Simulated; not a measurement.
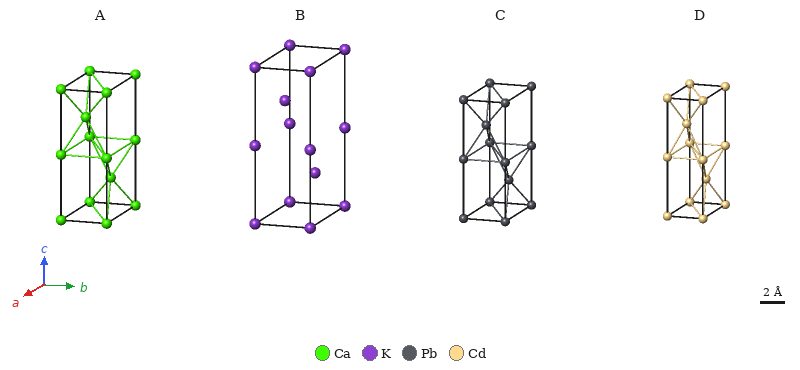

One structure type (space group P6_3/mmc for the parent) with different elements on its sites, each relaxed in cell and atoms to zero pressure (within 0.1 GPa). Style: ball-and-stick. Shown: the cell of the calculation, from a free direction.

The calculation used DFT PBE, scalar-relativistic, plane waves, PAW. Settings: plane-wave cutoff 420 eV; occupations gaussian; smearing width 0.1 eV; no spin polarisation. The k-mesh is chosen for each cell (12×12×4, 18×18×4).

Question: Give the formulas, and rank the crystals by volume per atom, smallest first.

Answer: D = Cd (23.0 Å³), C = Pb (31.9 Å³), A = Ca (42.2 Å³), B = K (73.6 Å³).

Question: Which have a band gap?

Answer: Ca: metallic; K: metallic; Pb: metallic; Cd: metallic.

Timing: 4 of the runs behind this (PBE cell relaxation; inputs of 4 atoms) took 24 s to 2.2 min of wall time each, on one thread of Arm Neoverse V1 or Intel Xeon 6975P-C (Granite Rapids). The hosts were shared, and the program was a development build.
